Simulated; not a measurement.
A periodic structure is given below.

```
CELL_PARAMETERS angstrom
7.46256 0.00000 0.00000
0.00000 7.46256 0.00000
0.00000 0.00000 7.46256
ATOMIC_POSITIONS crystal
Na 0.50000 0.00000 0.50000
Na 0.25000 0.25000 0.25000
In 0.00000 0.00000 0.50000
In 0.25000 0.75000 0.25000
Na 0.50000 0.50000 0.00000
Na 0.25000 0.75000 0.75000
In 0.00000 0.50000 0.00000
In 0.25000 0.25000 0.75000
Na 0.00000 0.00000 0.00000
Na 0.75000 0.25000 0.75000
In 0.50000 0.00000 0.00000
In 0.75000 0.75000 0.75000
Na 0.00000 0.50000 0.50000
Na 0.75000 0.75000 0.25000
In 0.50000 0.50000 0.50000
In 0.75000 0.25000 0.25000
```

Before looking at a picture, describe the arrangement of atoms.

Answer. The stoichiometry is NaIn. Space group Fd-3m (No. 227), lattice face-centred cubic. The cell has 16 atoms, namely 8 Na, 8 In. Each Na is bonded to four Na and four In in a cubic arrangement (3.23 Å to Na, 3.23 Å to In). Each In atom has four Na and four In in a cubic arrangement (3.23 Å to Na, 3.23 Å to In) around it. The bonds build a three-dimensional framework.

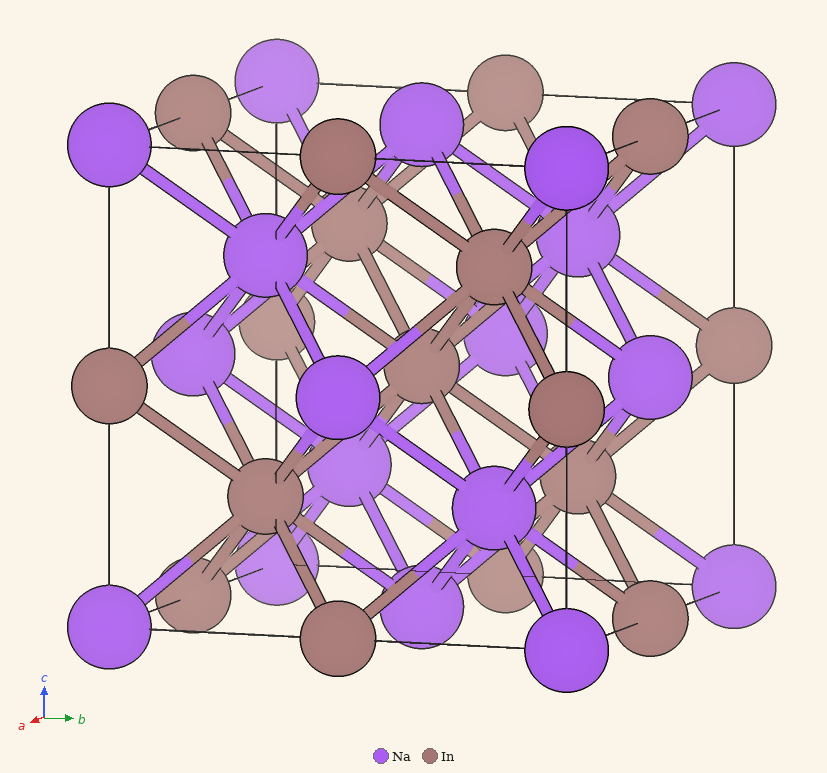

Ball-and-stick drawing of the structure, looking slightly off an axis. The conventional unit cell is drawn as a box. Colours: sodium purple, indium brown.

It goes back to a structure based on an entry of the Crystallography Open Database. Cell shown after relaxation with the program, DFT PBE, scalar-relativistic, plane waves, PAW.

Run time: the PBE cell relaxation behind this (4 atoms in its input) took 8 s of wall time on 2 threads of Arm Neoverse V2, with a peak memory of 0.41 GiB. The command was `dft run input.yaml --threads 2 --pin off --max-ram 5120MiB --backend cpu --events-out ev --progress --plain --runs-dir out`. The host was shared, so the time is rough. The program was a development build.
